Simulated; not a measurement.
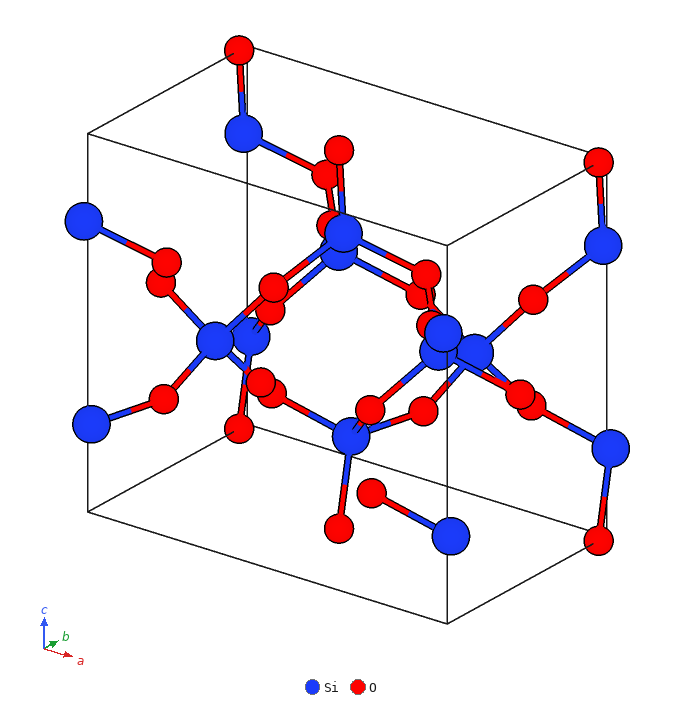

Shown here is a ball-and-stick view of the crystal, taken slightly off an axis. The wireframe shows the conventional unit cell. Cell: a = 6.90 Å, b = 7.43 Å, c = 6.76 Å, α = 90.00°, β = 101.92°, γ = 90.00°.

Shown is a structure as deposited in the Crystallography Open Database, scaled to 102.2 % of the listed volume, as it stood before any relaxation. It went into a calculation with the program.

What can be read from this drawing?

Answer. Its composition is SiO2. Space group: C2 (No. 5). Lattice: base-centred monoclinic. Atoms per cell: 24 (8 Si, 16 O). Each Si atom is coordinated by four O in a tetrahedral arrangement at about 1.6 Å. The coordination shell of O holds two Si in a bent arrangement at about 1.6 Å. The bonds build a three-dimensional framework.

Run with DFT, PAW plane waves, LDA and these settings: plane waves up to 420 eV, k-points about 0.25 Å⁻¹ apart, Fermi-Dirac smearing of 0.1 eV, no spin polarisation.

How large a gap does the method give, if there is one?

Answer. An insulator at this level, with a gap of 5.30 eV on the k-mesh.

How charged are the atoms, by the Bader scheme?

Answer. Si +3.25 e; O -1.62 e.

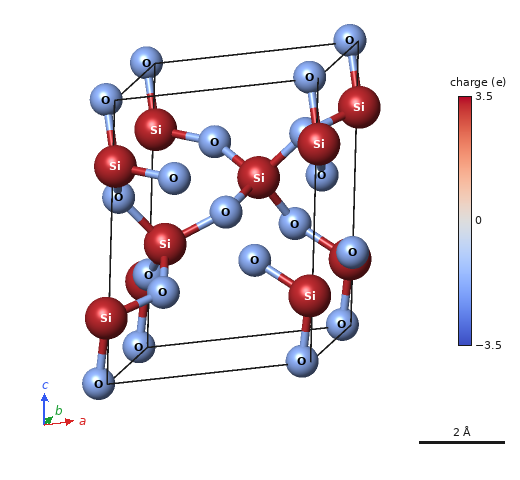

The atoms coloured by those charges. The run's cell of 12 atoms is drawn, so axes and origin can differ from the first picture.

Does the calculation find this structure at rest?

Answer. No. The largest force is 0.76 eV/Å, on O. The pressure is -5.8 GPa, so the cell would contract.

Run time: the run behind this (12 atoms in its input) took 2.6 min (wall time) on one thread (processor not recorded). The program was a development build.
